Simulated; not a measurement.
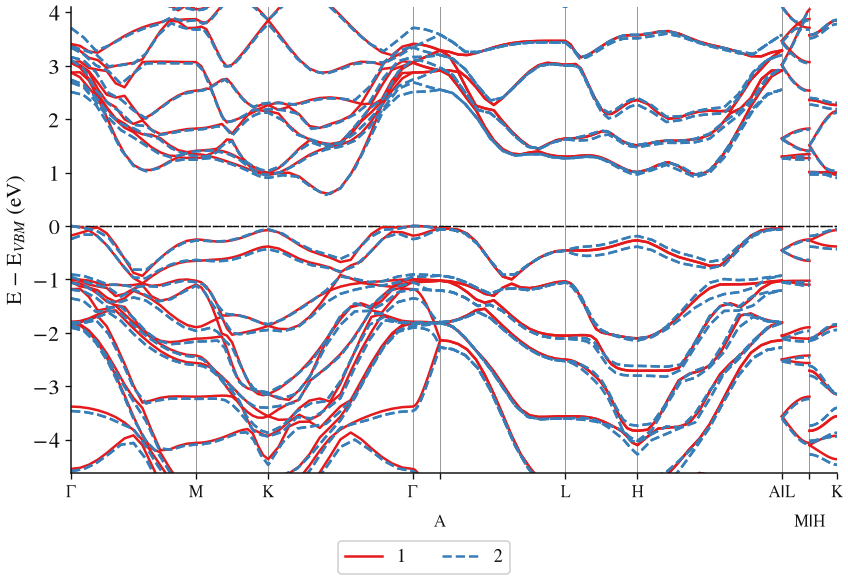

Band structures of Te₂Mo, space group P6_3/mmc (No. 194), 6 atoms in the cell, by two methods on the same cell. Each is counted from its own valence-band top.

Question: Which curve is which? The methods: PBE+D3(BJ)+SOC, PBE+D3(BJ).

Answer: 1 is PBE+D3(BJ); 2 is PBE+D3(BJ)+SOC. PBE+D3(BJ) gives a gap of 0.60 eV along the path and PBE+D3(BJ)+SOC gives a gap of 0.58 eV along the path. Spin-orbit coupling splits levels that are degenerate without it.

Settings. PBE+D3(BJ): DFT PBE+D3(BJ), scalar-relativistic, plane waves, PAW, no spin polarisation, 12×12×2 k mesh, 420 eV cutoff, Gaussian smearing of 0.02 eV. PBE+D3(BJ)+SOC: DFT PBE+D3(BJ), spin-orbit coupling, plane waves, PAW, 12×12×2 k mesh, 420 eV cutoff.

Time and hardware: of two timed runs behind this (inputs of 6 atoms), the shorter took 62 s of wall time and the longer 4.9 min, on 2 threads of Arm Neoverse V1 or Arm Neoverse V2. The hosts were shared, so the times are rough. The program was a development build.
